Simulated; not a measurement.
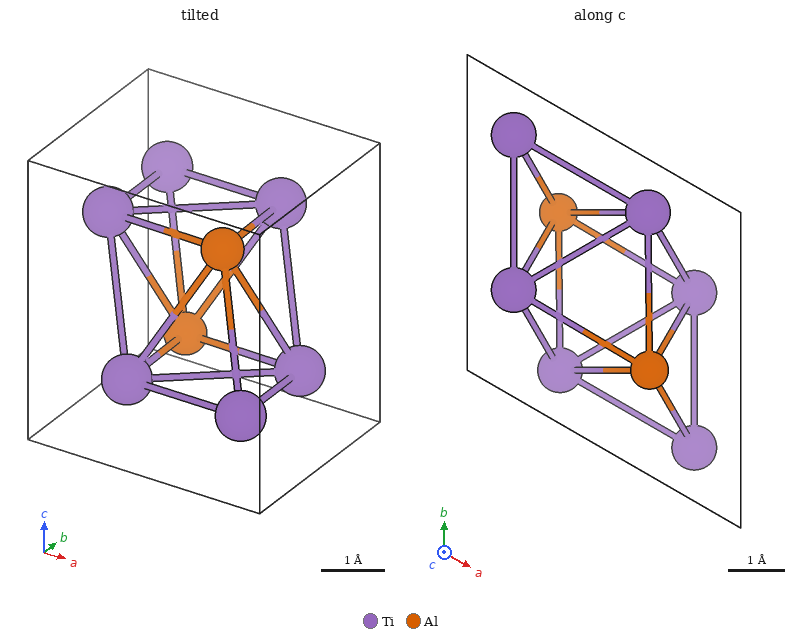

The crystal in a ball-and-stick representation, seen slightly off an axis and along the c axis. Thin lines show the conventional unit cell, with boundary atoms drawn in all their periodic places.

Describe the arrangement of the atoms.

- The stoichiometry is Ti$_{3}$Al.
- Space group: P6_3/mmc (No. 194). Lattice: primitive hexagonal.
- It has 8 atoms to the cell (6 Ti, 2 Al).
- The coordination shell of Ti holds eight Ti and four Al in an anticuboctahedral arrangement (about 2.8 to 2.9 Å to Ti, 2.8 Å to Al). Al is coordinated by twelve Ti in an anticuboctahedral arrangement at about 2.8 Å.
- The bonds build a three-dimensional framework.

The structure comes from a structure as deposited in the Crystallography Open Database. The final geometry of a relaxation with DFT PBEsol, scalar-relativistic, plane waves, PAW is shown.

The PBEsol cell relaxation behind this (8 atoms in its input) took 2.5 min (wall time) on 2 threads of Intel Xeon 6975P-C (Granite Rapids), with a peak memory of 0.9 GiB. The host was shared with other jobs. The program was a development build.
